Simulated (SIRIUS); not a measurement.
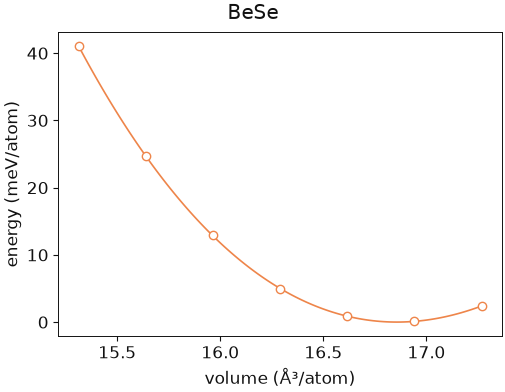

The figure shows the energy against volume for BeSe, space group F-43m (No. 216).

Cell as given: a = 3.585 Å, b = 3.585 Å, c = 3.585 Å, α = 60.00°, β = 60.00°, γ = 60.00°; 2 atoms.

Computed with SIRIUS 7.12.0: all-electron LAPW DFT, no spin polarisation; energies at scaled volumes of the given cell, shape and fractions fixed, counted from the fit's minimum, third-order Birch-Murnaghan fit. Level: PBEsol.

k mesh 9×9×9; occupations Fermi–Dirac; smearing width 0.05 eV; potentials all electron FP LAPW; program settings basis apw+lo standard, gk cutoff 3.77 1/bohr, pw cutoff 20 1/bohr.

The numbers behind the figure:

```tsv
volume (Å³/atom)	energy (meV/atom)
15.31	41.08
15.64	24.65
15.96	12.90
16.29	4.97
16.62	0.87
16.94	0.11
17.27	2.40
```

Timing: a run of the PBEsol equation of state behind this (2 atoms in its input) took 3.9 min of wall time on one thread of Arm Neoverse V2. The host was shared with other jobs.
